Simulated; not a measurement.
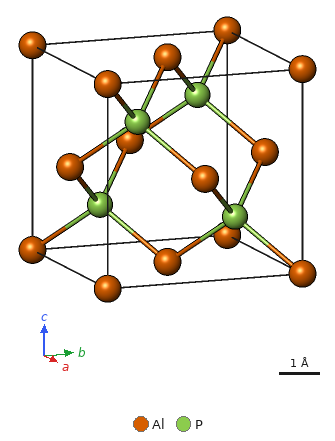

Normal modes of crystalline AlP relaxed at 12 GPa, space group F-43m (No. 216), at the zone centre. A ball-and-stick model of the conventional cell (4 times the calculation's cell), seen slightly off an axis. Lengths and directions refer to the drawn axes.

Theory: DFT PBE, scalar-relativistic, plane waves, PAW. Set-up: plane-wave cutoff 420 eV; k-point mesh 10 × 10 × 10; occupations fixed; target pressure 12 GPa; no spin polarisation.

Frequencies are those without the non-analytic (LO–TO) term.

**List the optical modes.**

The calculation's cell holds 2 atoms, so there are 3 optical modes, in 1 level. The optical modes span T₂. No level is unstable.

```
level  symmetry  frequency (cm⁻¹)                    activity
    1        T₂               489  infrared- and Raman-active
```

The modes drawn as arrows (one member of each degenerate set):

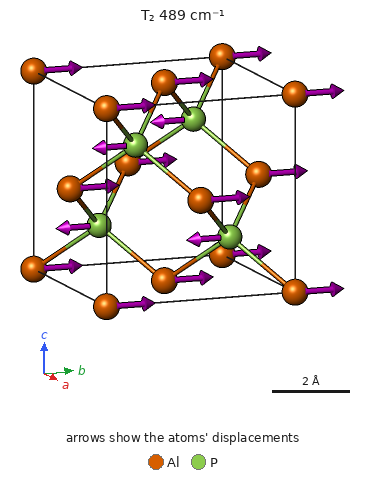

A run of the PBE phonon calculation behind this took 42 s of wall time on one thread of Arm Neoverse V1, with a peak memory of 0.47 GiB. The host was shared with other jobs. The program was a development build.
